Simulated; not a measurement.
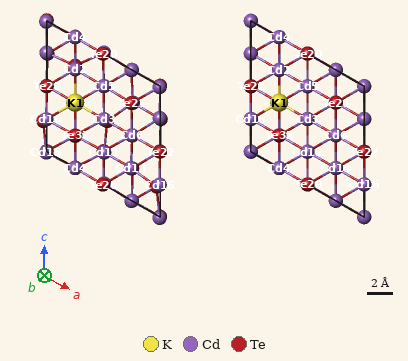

Two geometries of a defect cell of composition KCd₁₅Te₁₆, drawn at one scale. One is the start of a relaxation, the other its converged end. The picture is a ball-and-stick view of the cell of the calculation (origin shifted), seen along the b axis.

Theory: DFT PBE, scalar-relativistic, plane waves, PAW. (plane-wave cutoff 420 eV; k-point mesh 2 × 2 × 2; occupations gaussian; smearing width 0.02 eV; mesh shifted by (0.5, 0.5, 0.5); collinear spin; atoms relaxed in a fixed cell; force threshold 0.03 eV/Å; at most 40 steps)

Which one is relaxed?

Answer. The left one is the relaxed one. After 3 accepted moves (4 points after the start) the energy has fallen by 1.165 eV per cell of the calculation. Largest force component: 1.1 eV/Å at the start, 0.023 eV/Å at the end. 1 step only repeated the SCF at the same geometry. The largest moves, 0.37 Å, are those of Te atoms. By element the largest moves are Te 0.37 Å, Cd 0.08 Å. K stays in place. The cell doesn't change. Near-neighbour distances that change, for instance: K–Te 2.867 → 3.235 Å, Cd–Te 2.867 → 2.815 Å, Cd–Te 2.867 → 2.841 Å. Bond angles that change, for instance: Te–Cd–Te 109.5° → 103.0°, K–Te–Cd 109.5° → 103.5°, Cd–Te–Cd 109.5° → 114.7°.

Cost: the PBE relaxation behind this (32 atoms in its input) took 5.6 min (wall time) on 8 threads of Arm Neoverse V1, with a peak memory of 6.7 GiB. The command was `dft run input.yaml --threads 8 --pin off --max-ram 16384MiB --backend cpu --events-out ev --progress --plain --runs-dir out`. The host was shared, so the time is rough. The program was a development build.
